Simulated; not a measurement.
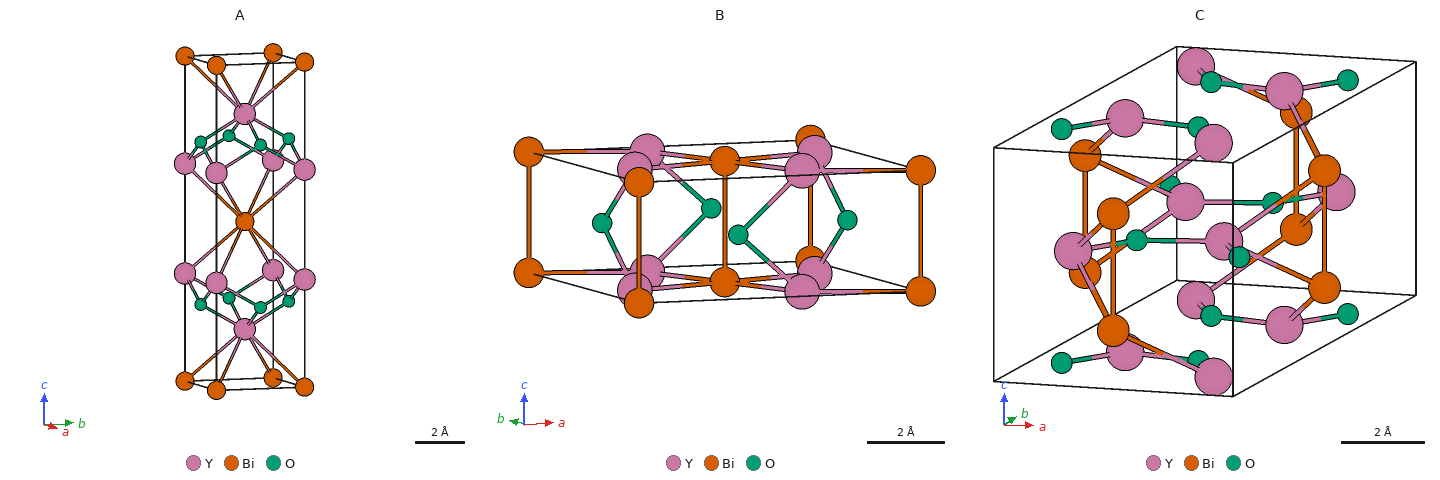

Three structures of Y₂BiO₂, each relaxed to rest (conventional cells in solid outline, small ones repeated, each panel with its own scale). Method: DFT PBE, scalar-relativistic, plane waves, PAW, without spin polarisation.

**Give the type and space group of each panel.**

A: ThCr₂Si₂ type, I4/mmm; B: 10 atoms a cell on a primitive tetragonal lattice, P4/mbm; C: 20 atoms a cell on a body-centred orthorhombic lattice, Ibam.

**Rank them by energy, lowest first.**

A, then C (+576 meV/atom) and B (+1072 meV/atom), energies at zero smearing.

**Collect the results in a table.**

| panel | structure | E − E(lowest) (meV/atom) | volume (Å³/atom) | gap (eV) |
| --- | --- | --- | --- | --- |
| A | I4/mmm | 0 | 20.5 | metal |
| C | Ibam | 576 | 24.4 | metal |
| B | P4/mbm | 1072 | 19.6 | metal |

Some of these may be structure types tried for this composition rather than known phases, and the most stable form need not be among them. Gaps are taken on the k-mesh, the band path or extra points of each run.

Time and hardware: 3 timed runs behind this (PBE cell relaxation; inputs of 5 to 10 atoms) took 3.6 to 31 min of wall time each, on one thread of AMD EPYC 7R43 (Zen 3) or Arm Neoverse V1. The hosts were shared, and the program was a development build.
